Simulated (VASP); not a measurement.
# Run report: Cd$_{15}$Te$_{16}$, geometry relaxation (part 1 of 9)

System: Cd$_{15}$Te$_{16}$ (defect cell, 31 atoms in the cell).
Method: Kohn-Sham DFT of a periodic cell, PBE, VASP PAW PBE potentials, recommended, spin-polarised (VASP 6.6.1).

The structure derives from an entry of the Crystallography Open Database.

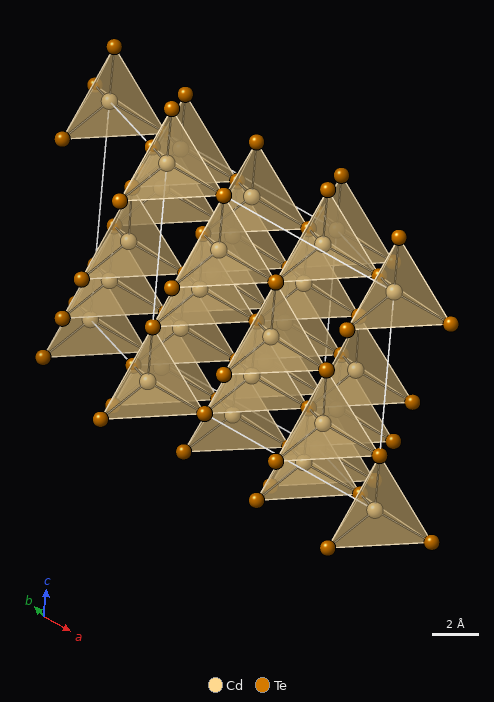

The input geometry (polyhedral view of the cell of the calculation, seen slightly off an axis; polyhedra are completed across the faces of the cell). An atom can appear more than once, as a periodic image.

**Results in brief**

```tsv
quantity	value
outcome	converged
electrons treated	278
free energy	−70.4972 eV
gap on the k-point mesh	2.00 eV
net moment of the cell	0.00 μB
pressure	1.16 GPa
final volume	1161.67 Å³
largest force (length of the vector) at the end	0.025 eV/Å
hardware	1 × NVIDIA H100 80GB, 1 thread of AMD EPYC (Zen 3), 1656 GiB of memory available, shared host
wall time	1.7 h
peak memory	2 GiB
```

**Remarks**

The cell is charged and computed with a neutralising background, so its energy and pressure depend on the cell and aren't those of a real crystal.

**INCAR**
```
SYSTEM = Cd15Te16
PREC     = Normal         ! precision mode
ENCUT    = 450            ! plane-wave cutoff, eV
EDIFF    = 1E-6           ! SCF threshold, eV
ISMEAR   = 0              ! smearing method
SIGMA    = 0.01           ! smearing width, eV
LREAL    = Auto         
LASPH    = .TRUE.         ! aspherical terms in the spheres
NELM     = 150            ! most SCF steps
ALGO     = Normal         ! electronic algorithm
ISIF     = 2              ! what is computed and relaxed
LWAVE    = .FALSE.        ! write WAVECAR
LCHARG   = .FALSE.        ! write CHGCAR
ISPIN    = 2              ! spin polarisation
MAGMOM   = 0 0 0 0 0 0 0 0 0 0 0 0 0 0 0 0.5 0 0 0 0.5 0 0.5 0 0 0 0 0 0 0 0 0.5 ! initial moments
LORBIT   = 11             ! projections on sites
GGA      = PE             ! functional
IBRION   = 2              ! ionic algorithm
NSW      = 70             ! ionic steps
EDIFFG   = -0.025         ! ionic threshold
AMIX     = 0.2          
BMIX     = 1E-4         
AMIX_MAG = 0.8          
BMIX_MAG = 1E-4         
ICORELEVEL= 1            
NELECT   = 278.0        
ISYM     = 0            
LUSENCCL = .FALSE.
```

**KPOINTS**
```
regular mesh
0
Monkhorst
  2 2 2
  0 0 0
```

**POSCAR**
```
Cd15Te16
1.0
    6.6222820000      6.6222820000      6.6222820000
   -6.6222820000     -6.6222820000      6.6222820000
    6.6222820000     -6.6222820000     -6.6222820000
Cd Te
15 16
Direct
    0.2500000000      0.0000000000      0.7500000000
    0.0000000000      0.5000000000      0.5000000000
    0.2500000000      0.2500000000      0.5000000000
    0.5000000000      0.0000000000      0.5000000000
    0.5000000000      0.7500000000      0.7500000000
    0.7500000000      0.5000000000      0.7500000000
    0.0000000000      0.0000000000      0.0000000000
    0.0000000000      0.7500000000      0.2500000000
    0.2500000000      0.5000000000      0.2500000000
    0.5000000000      0.2500000000      0.2500000000
    0.7500000000      0.0000000000      0.2500000000
    0.7500000000      0.7500000000      0.5000000000
    0.2500000000      0.7500000000      0.0000000000
    0.5000000000      0.5000000000      0.0000000000
    0.7500000000      0.2500000000      0.0000000000
    0.2416566200      0.2468155300      0.7498959800
    0.5000000000      0.0000000000      0.7500000000
    0.2500000000      0.5000000000      0.5000000000
    0.5000000000      0.2500000000      0.5000000000
    0.7447953500      0.9997400000      0.4917598600
    0.7500000000      0.7500000000      0.7500000000
    0.9922030800      0.4924200200      0.7453717100
    0.2500000000      0.0000000000      0.0000000000
    0.2500000000      0.7500000000      0.2500000000
    0.5000000000      0.5000000000      0.2500000000
    0.7500000000      0.2500000000      0.2500000000
    0.0000000000      0.0000000000      0.2500000000
    0.0000000000      0.7500000000      0.5000000000
    0.5000000000      0.7500000000      0.0000000000
    0.7500000000      0.5000000000      0.0000000000
    0.9991871200      0.2508772100      0.0021716600
```

Launch command:
```bash
cat potpaw_PBE.64/Cd/POTCAR potpaw_PBE.64/Te/POTCAR > POTCAR
mpirun -np 1 vasp_std > vasp.out
```

**OSZICAR**
```
N       E                     dE             d eps       ncg     rms          rms(c)
DAV:   1     0.170512015742E+04    0.17051E+04   -0.11245E+05  2680   0.128E+03
DAV:   2     0.404513782102E+02   -0.16647E+04   -0.16196E+04  2992   0.317E+02
DAV:   3    -0.721448080308E+02   -0.11260E+03   -0.11179E+03  3016   0.803E+01
DAV:   4    -0.743991250197E+02   -0.22543E+01   -0.22487E+01  3040   0.101E+01
DAV:   5    -0.744363827891E+02   -0.37258E-01   -0.37244E-01  3096   0.140E+00    0.197E+01
DAV:   6    -0.709974928992E+02    0.34389E+01   -0.44000E+00  2825   0.717E+00    0.186E+01
DAV:   7    -0.700890628969E+02    0.90843E+00   -0.54489E+00  2848   0.560E+00    0.143E+01
DAV:   8    -0.700758589333E+02    0.13204E-01   -0.66418E-01  2864   0.221E+00    0.658E+00
DAV:   9    -0.701141998405E+02   -0.38341E-01   -0.23291E-01  2792   0.129E+00    0.186E+00
DAV:  10    -0.700764028366E+02    0.37797E-01   -0.94479E-02  2784   0.130E+00    0.124E+00
DAV:  11    -0.700762112714E+02    0.19157E-03   -0.38703E-02  2824   0.317E-01    0.527E-01
DAV:  12    -0.700764245670E+02   -0.21330E-03   -0.11859E-02  2800   0.389E-01    0.240E-01
DAV:  13    -0.700761487189E+02    0.27585E-03   -0.16499E-03  2784   0.175E-01    0.135E-01
DAV:  14    -0.700762482462E+02   -0.99527E-04   -0.41205E-04  3016   0.386E-02    0.573E-02
DAV:  15    -0.700762286760E+02    0.19570E-04   -0.14494E-04  2808   0.258E-02    0.309E-02
DAV:  16    -0.700762282034E+02    0.47266E-06   -0.14042E-05  2704   0.117E-02    0.185E-02
DAV:  17    -0.700762272590E+02    0.94436E-06   -0.40595E-06  2176   0.539E-03
   1 F= -.70076227E+02 E0= -.70076227E+02  d E =-.700762E+02  mag=     0.0001
       N       E                     dE             d eps       ncg     rms          rms(c)
DAV:   1    -0.701603575484E+02   -0.84129E-01   -0.47534E+01  2700   0.154E+01    0.115E+00
DAV:   2    -0.701863261996E+02   -0.25969E-01   -0.30012E-01  2960   0.136E+00    0.320E-01
DAV:   3    -0.701863944351E+02   -0.68235E-04   -0.62006E-03  3000   0.201E-01    0.254E-01
DAV:   4    -0.701862664462E+02    0.12799E-03   -0.24990E-04  2960   0.389E-02    0.211E-01
DAV:   5    -0.701862062854E+02    0.60161E-04   -0.80134E-04  2912   0.590E-02    0.674E-02
DAV:   6    -0.701862270622E+02   -0.20777E-04   -0.64404E-05  2984   0.229E-02    0.336E-02
DAV:   7    -0.701862120948E+02    0.14967E-04   -0.25705E-05  2856   0.111E-02    0.204E-02
DAV:   8    -0.701862076321E+02    0.44627E-05   -0.21455E-05  2960   0.984E-03    0.610E-03
DAV:   9    -0.701862075870E+02    0.45145E-07   -0.17315E-06  1936   0.357E-03
   2 F= -.70186208E+02 E0= -.70186208E+02  d E =-.109980E+00  mag=     0.0000
       N       E                     dE             d eps       ncg     rms          rms(c)
DAV:   1    -0.701469482470E+02    0.39259E-01   -0.26932E+02  2672   0.369E+01    0.303E+00
DAV:   2    -0.703077521746E+02   -0.16080E+00   -0.18336E+00  2960   0.365E+00    0.836E-01
DAV:   3    -0.703084084186E+02   -0.65624E-03   -0.36373E-02  3008   0.505E-01    0.626E-01
DAV:   4    -0.703076203170E+02    0.78810E-03   -0.15505E-03  2976   0.101E-01    0.507E-01
DAV:   5    -0.703073471214E+02    0.27320E-03   -0.49010E-03  2928   0.149E-01    0.150E-01
DAV:   6    -0.703074207058E+02   -0.73584E-04   -0.33854E-04  2960   0.552E-02    0.761E-02
DAV:   7    -0.703073294866E+02    0.91219E-04   -0.16015E-04  2848   0.288E-02    0.485E-02
DAV:   8    -0.703073106258E+02    0.18861E-04   -0.11433E-04  2976   0.235E-02    0.172E-02
DAV:   9    -0.703073103816E+02    0.24419E-06   -0.94395E-06  2352   0.865E-03
   3 F= -.70307310E+02 E0= -.70307310E+02  d E =-.231083E+00  mag=     0.0000
       N       E                     dE             d eps       ncg     rms          rms(c)
DAV:   1    -0.703336956592E+02   -0.26385E-01   -0.12816E+01  2672   0.817E+00    0.695E-01
DAV:   2    -0.703450517474E+02   -0.11356E-01   -0.12670E-01  2928   0.783E-01    0.223E-01
DAV:   3    -0.703450786133E+02   -0.26866E-04   -0.21846E-03  3008   0.109E-01    0.199E-01
DAV:   4    -0.703450175314E+02    0.61082E-04   -0.85350E-05  2976   0.225E-02    0.165E-01
DAV:   5    -0.703449982325E+02    0.19299E-04   -0.43833E-04  2880   0.418E-02    0.565E-02
DAV:   6    -0.703449955337E+02    0.26988E-05   -0.29959E-05  2848   0.131E-02    0.211E-02
DAV:   7    -0.703449914337E+02    0.41000E-05   -0.11627E-05  2872   0.708E-03    0.924E-03
DAV:   8    -0.703449899859E+02    0.14478E-05   -0.36843E-06  2400   0.436E-03    0.427E-03
DAV:   9    -0.703449896819E+02    0.30392E-06   -0.57773E-07  1504   0.197E-03
   4 F= -.70344990E+02 E0= -.70344990E+02  d E =-.376793E-01  mag=     0.0000
       N       E                     dE             d eps       ncg     rms          rms(c)
DAV:   1    -0.703545252514E+02   -0.95353E-02   -0.45825E+01  2672   0.155E+01    0.133E+00
DAV:   2    -0.703955333989E+02   -0.41008E-01   -0.45799E-01  2928   0.151E+00    0.416E-01
DAV:   3    -0.703956470548E+02   -0.11366E-03   -0.80059E-03  3024   0.211E-01    0.370E-01
DAV:   4    -0.703954364643E+02    0.21059E-03   -0.30983E-04  2944   0.429E-02    0.306E-01
DAV:   5    -0.703953642858E+02    0.72179E-04   -0.14848E-03  2880   0.781E-02    0.106E-01
DAV:   6    -0.703953662861E+02   -0.20003E-05   -0.92601E-05  2936   0.243E-02    0.427E-02
DAV:   7    -0.703953516873E+02    0.14599E-04   -0.41652E-05  2912   0.135E-02    0.185E-02
DAV:   8    -0.703953478948E+02    0.37925E-05   -0.15966E-05  2984   0.879E-03    0.761E-03
DAV:   9    -0.703953474109E+02    0.48393E-06   -0.15125E-06  1856   0.345E-03
   5 F= -.70395347E+02 E0= -.70395347E+02  d E =-.880370E-01  mag=    -0.0000
       N       E                     dE             d eps       ncg     rms          rms(c)
DAV:   1    -0.702501269139E+02    0.14522E+00   -0.18383E+02  2672   0.311E+01    0.273E+00
DAV:   2    -0.704216599869E+02   -0.17153E+00   -0.19106E+00  2928   0.322E+00    0.854E-01
DAV:   3    -0.704222206978E+02   -0.56071E-03   -0.34366E-02  3032   0.450E-01    0.740E-01
DAV:   4    -0.704213906406E+02    0.83006E-03   -0.14281E-03  3024   0.908E-02    0.609E-01
DAV:   5    -0.704210320728E+02    0.35857E-03   -0.56005E-03  2904   0.154E-01    0.226E-01
DAV:   6    -0.704211088243E+02   -0.76752E-04   -0.35592E-04  2976   0.490E-02    0.100E-01
DAV:   7    -0.704210411645E+02    0.67660E-04   -0.19012E-04  2912   0.294E-02    0.413E-02
DAV:   8    -0.704210286990E+02    0.12466E-04   -0.78152E-05  2976   0.191E-02    0.149E-02
DAV:   9    -0.704210276549E+02    0.10441E-05   -0.65592E-06  2424   0.686E-03    0.156E-02
DAV:  10    -0.704210272273E+02    0.42761E-06   -0.70196E-07  1504   0.223E-03
   6 F= -.70421027E+02 E0= -.70421027E+02  d E =-.113717E+00  mag=     0.0000
       N       E                     dE             d eps       ncg     rms          rms(c)
DAV:   1    -0.704328602042E+02   -0.11833E-01   -0.78526E+00  2700   0.643E+00    0.649E-01
DAV:   2    -0.704418470611E+02   -0.89869E-02   -0.98656E-02  2976   0.647E-01    0.200E-01
DAV:   3    -0.704418159346E+02    0.31127E-04   -0.16157E-03  3032   0.910E-02    0.184E-01
DAV:   4    -0.704417580151E+02    0.57919E-04   -0.10926E-04  2904   0.245E-02    0.145E-01
DAV:   5    -0.704417358976E+02    0.22117E-04   -0.25540E-04  2920   0.331E-02    0.516E-02
DAV:   6    -0.704417348530E+02    0.10447E-05   -0.20603E-05  2849   0.104E-02    0.150E-02
DAV:   7    -0.704417314787E+02    0.33742E-05   -0.51511E-06  2720   0.559E-03    0.830E-03
DAV:   8    -0.704417300183E+02    0.14604E-05   -0.35435E-06  2377   0.388E-03    0.477E-03
DAV:   9    -0.704417297037E+02    0.31463E-06   -0.58461E-07  1504   0.193E-03
   7 F= -.70441730E+02 E0= -.70441730E+02  d E =-.207025E-01  mag=    -0.0000
       N       E                     dE             d eps       ncg     rms          rms(c)
DAV:   1    -0.704422993004E+02   -0.56928E-03   -0.13903E+01  2672   0.856E+00    0.856E-01
DAV:   2    -0.704583254780E+02   -0.16026E-01   -0.17581E-01  2960   0.864E-01    0.267E-01
DAV:   3    -0.704582679330E+02    0.57545E-04   -0.28803E-03  3032   0.122E-01    0.246E-01
DAV:   4    -0.704581684757E+02    0.99457E-04   -0.19485E-04  2904   0.327E-02    0.194E-01
DAV:   5    -0.704581321340E+02    0.36342E-04   -0.45495E-04  2920   0.442E-02    0.699E-02
DAV:   6    -0.704581331957E+02   -0.10617E-05   -0.36896E-05  3000   0.139E-02    0.210E-02
DAV:   7    -0.704581275272E+02    0.56685E-05   -0.93635E-06  2840   0.744E-03    0.111E-02
DAV:   8    -0.704581254385E+02    0.20887E-05   -0.67170E-06  2896   0.520E-03    0.628E-03
DAV:   9    -0.704581250175E+02    0.42099E-06   -0.98277E-07  1744   0.243E-03
   8 F= -.70458125E+02 E0= -.70458125E+02  d E =-.370978E-01  mag=    -0.0000
       N       E                     dE             d eps       ncg     rms          rms(c)
DAV:   1    -0.703919775993E+02    0.66148E-01   -0.55544E+01  2672   0.171E+01    0.171E+00
DAV:   2    -0.704572828568E+02   -0.65305E-01   -0.71711E-01  2944   0.176E+00    0.524E-01
DAV:   3    -0.704570604520E+02    0.22240E-03   -0.12045E-02  3000   0.253E-01    0.480E-01
DAV:   4    -0.704567037219E+02    0.35673E-03   -0.82628E-04  3008   0.671E-02    0.376E-01
DAV:   5    -0.704565762240E+02    0.12750E-03   -0.17415E-03  2912   0.874E-02    0.140E-01
DAV:   6    -0.704566044752E+02   -0.28251E-04   -0.14819E-04  3040   0.279E-02    0.491E-02
DAV:   7    -0.704565819798E+02    0.22495E-04   -0.48929E-05  2952   0.161E-02    0.221E-02
DAV:   8    -0.704565766624E+02    0.53175E-05   -0.28214E-05  2976   0.106E-02    0.113E-02
DAV:   9    -0.704565757599E+02    0.90245E-06   -0.28855E-06  2080   0.419E-03
   9 F= -.70456576E+02 E0= -.70456576E+02  d E =-.355485E-01  mag=     0.0000
       N       E                     dE             d eps       ncg     rms          rms(c)
DAV:   1    -0.704476214143E+02    0.89552E-02   -0.15296E+01  2672   0.899E+00    0.963E-01
DAV:   2    -0.704652224443E+02   -0.17601E-01   -0.19222E-01  2936   0.908E-01    0.265E-01
DAV:   3    -0.704651613669E+02    0.61077E-04   -0.30253E-03  3024   0.124E-01    0.253E-01
DAV:   4    -0.704650674446E+02    0.93922E-04   -0.19623E-04  2912   0.332E-02    0.196E-01
DAV:   5    -0.704650733316E+02   -0.58870E-05   -0.50683E-04  2912   0.473E-02    0.661E-02
DAV:   6    -0.704650834868E+02   -0.10155E-04   -0.44602E-05  2936   0.153E-02    0.215E-02
DAV:   7    -0.704650817116E+02    0.17752E-05   -0.98686E-06  2848   0.778E-03    0.139E-02
DAV:   8    -0.704650833092E+02   -0.15977E-05   -0.79720E-06  3032   0.561E-03    0.709E-03
DAV:   9    -0.704650837302E+02   -0.42095E-06   -0.14011E-06  1848   0.276E-03
  10 F= -.70465084E+02 E0= -.70465084E+02  d E =-.440565E-01  mag=    -0.0000
       N       E                     dE             d eps       ncg     rms          rms(c)
DAV:   1    -0.704763811175E+02   -0.11298E-01   -0.25112E+00  2672   0.368E+00    0.445E-01
DAV:   2    -0.704793336049E+02   -0.29525E-02   -0.32770E-02  2928   0.397E-01    0.109E-01
DAV:   3    -0.704793485447E+02   -0.14940E-04   -0.54193E-04  3008   0.595E-02    0.904E-02
DAV:   4    -0.704793418350E+02    0.67097E-05   -0.33269E-05  2912   0.166E-02    0.654E-02
DAV:   5    -0.704793467364E+02   -0.49015E-05   -0.38070E-05  2920   0.143E-02    0.183E-02
DAV:   6    -0.704793476992E+02   -0.96277E-06   -0.47292E-06  2288   0.636E-03
  11 F= -.70479348E+02 E0= -.70479348E+02  d E =-.142640E-01  mag=     0.0000
       N       E                     dE             d eps       ncg     rms          rms(c)
DAV:   1    -0.704845784265E+02   -0.52317E-02   -0.33330E+00  2672   0.424E+00    0.517E-01
DAV:   2    -0.704885094285E+02   -0.39310E-02   -0.43617E-02  2928   0.458E-01    0.125E-01
DAV:   3    -0.704885328054E+02   -0.23377E-04   -0.72303E-04  3008   0.689E-02    0.104E-01
DAV:   4    -0.704885263502E+02    0.64552E-05   -0.43508E-05  2912   0.190E-02    0.758E-02
DAV:   5    -0.704885343619E+02   -0.80117E-05   -0.48590E-05  2920   0.162E-02    0.208E-02
DAV:   6    -0.704885356746E+02   -0.13128E-05   -0.60181E-06  2288   0.725E-03    0.890E-03
DAV:   7    -0.704885351964E+02    0.47828E-06   -0.15992E-06  1648   0.359E-03
  12 F= -.70488535E+02 E0= -.70488535E+02  d E =-.234515E-01  mag=    -0.0000
       N       E                     dE             d eps       ncg     rms          rms(c)
DAV:   1    -0.704714314501E+02    0.17104E-01   -0.13339E+01  2672   0.848E+00    0.105E+00
DAV:   2    -0.704871631509E+02   -0.15732E-01   -0.17460E-01  2928   0.920E-01    0.251E-01
DAV:   3    -0.704872479580E+02   -0.84807E-04   -0.29242E-03  3008   0.139E-01    0.208E-01
DAV:   4    -0.704872113985E+02    0.36559E-04   -0.17713E-04  2920   0.388E-02    0.151E-01
DAV:   5    -0.704872339799E+02   -0.22581E-04   -0.20641E-04  2912   0.332E-02    0.421E-02
DAV:   6    -0.704872372486E+02   -0.32687E-05   -0.25578E-05  2864   0.147E-02    0.184E-02
DAV:   7    -0.704872348453E+02    0.24033E-05   -0.67072E-06  2816   0.736E-03    0.124E-02
DAV:   8    -0.704872345923E+02    0.25299E-06   -0.33290E-06  2336   0.540E-03
  13 F= -.70487235E+02 E0= -.70487235E+02  d E =-.221509E-01  mag=     0.0000
       N       E                     dE             d eps       ncg     rms          rms(c)
DAV:   1    -0.704871432581E+02    0.91587E-04   -0.35644E+00  2672   0.439E+00    0.531E-01
DAV:   2    -0.704913501781E+02   -0.42069E-02   -0.46773E-02  2928   0.474E-01    0.130E-01
DAV:   3    -0.704913692081E+02   -0.19030E-04   -0.77799E-04  3024   0.710E-02    0.107E-01
DAV:   4    -0.704913559988E+02    0.13209E-04   -0.49578E-05  2912   0.204E-02    0.771E-02
DAV:   5    -0.704913555385E+02    0.46032E-06   -0.51191E-05  2936   0.168E-02    0.221E-02
DAV:   6    -0.704913550465E+02    0.49204E-06   -0.64523E-06  2288   0.737E-03
  14 F= -.70491355E+02 E0= -.70491355E+02  d E =-.262713E-01  mag=    -0.0000
       N       E                     dE             d eps       ncg     rms          rms(c)
DAV:   1    -0.704928420056E+02   -0.14865E-02   -0.91198E-01  2672   0.220E+00    0.247E-01
DAV:   2    -0.704937669879E+02   -0.92498E-03   -0.10129E-02  2944   0.228E-01    0.642E-02
DAV:   3    -0.704937646489E+02    0.23390E-05   -0.16261E-04  3024   0.339E-02    0.499E-02
DAV:   4    -0.704937581975E+02    0.64514E-05   -0.16454E-05  2912   0.120E-02    0.341E-02
DAV:   5    -0.704937582930E+02   -0.95557E-07   -0.15837E-05  2944   0.945E-03    0.111E-02
DAV:   6    -0.704937575166E+02    0.77645E-06   -0.28979E-06  2112   0.513E-03
  15 F= -.70493758E+02 E0= -.70493758E+02  d E =-.240247E-02  mag=     0.0000
       N       E                     dE             d eps       ncg     rms          rms(c)
DAV:   1    -0.704939012118E+02   -0.14292E-03   -0.11972E-01  2672   0.798E-01    0.914E-02
DAV:   2    -0.704940238070E+02   -0.12260E-03   -0.13424E-03  2944   0.828E-02    0.238E-02
DAV:   3    -0.704940237612E+02    0.45782E-07   -0.21169E-05  3024   0.123E-02    0.185E-02
DAV:   4    -0.704940230860E+02    0.67528E-06   -0.19817E-06  1760   0.429E-03
  16 F= -.70494023E+02 E0= -.70494023E+02  d E =-.266804E-02  mag=     0.0000
       N       E                     dE             d eps       ncg     rms          rms(c)
DAV:   1    -0.704940332745E+02   -0.95133E-05   -0.27077E-02  2714   0.380E-01    0.428E-02
DAV:   2    -0.704940604924E+02   -0.27218E-04   -0.29998E-04  2952   0.391E-02    0.124E-02
```
